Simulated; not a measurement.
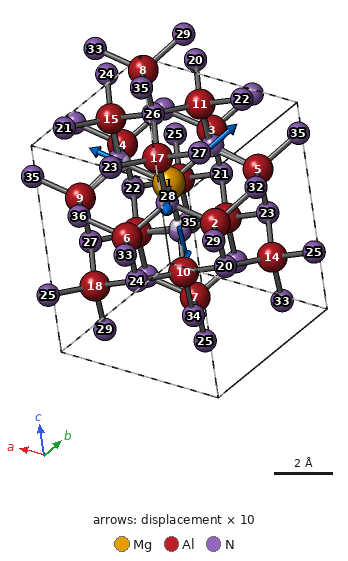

This is a relaxation of a defect cell of composition MgAl$_{17}$N$_{18}$. The starting structure is drawn faded, the final one solid; blue arrows show the displacements, magnified 10 times.

The picture is a ball-and-stick view of the cell of the calculation (origin shifted), seen from a free direction.

Level of theory: DFT PBEsol, scalar-relativistic, plane waves, PAW. Set-up: plane-wave cutoff 420 eV; k-point mesh 2 × 2 × 2; occupations gaussian; smearing width 0.02 eV; mesh shifted by (0.5, 0.5, 0.5); collinear spin; atoms relaxed in a fixed cell; force threshold 0.03 eV/Å; at most 40 steps.

Atoms of which element are displaced furthest, and by how much?

Answer. Nitrogen: up to 0.15 Å, against 0.02 Å for magnesium.

What happened in the run?

Answer. Over 4 geometry steps the energy falls by 0.657 eV per cell of the calculation. Largest force component: 2.7 eV/Å at the start, 0.024 eV/Å at the end. An N atom moves most: 0.15 Å along [−1 −1 −1]. Largest moves by element: N 0.15 Å, Mg 0.02 Å, Al 0.02 Å. The cell stays as it was. Some distances before and after: Mg–N 1.904 → 2.083 Å, Mg–N 1.892 → 2.012 Å, Al–N 1.892 → 1.849 Å, Al–N 1.904 → 1.872 Å. Bond angles that change, for instance: N–Al–N 108.1° → 103.4°, Mg–N–Al 108.1° → 104.0°, Al–N–Al 110.8° → 114.6°.

Limits of the set-up: the k-point mesh may be coarse for a cell with partly filled bands; the periodic images lie only 7.3 Å apart, so the values are limited by the cell's size.

A run of the PBEsol relaxation behind this (36 atoms in its input) needed 20 s on 8 threads of Arm Neoverse V2, with a peak memory of 1.1 GiB. Launch command: `dft run input.yaml --threads 8 --pin off --max-ram 16384MiB --backend cpu --events-out ev --progress --plain --runs-dir out`. The host was shared, and the program was a development build.
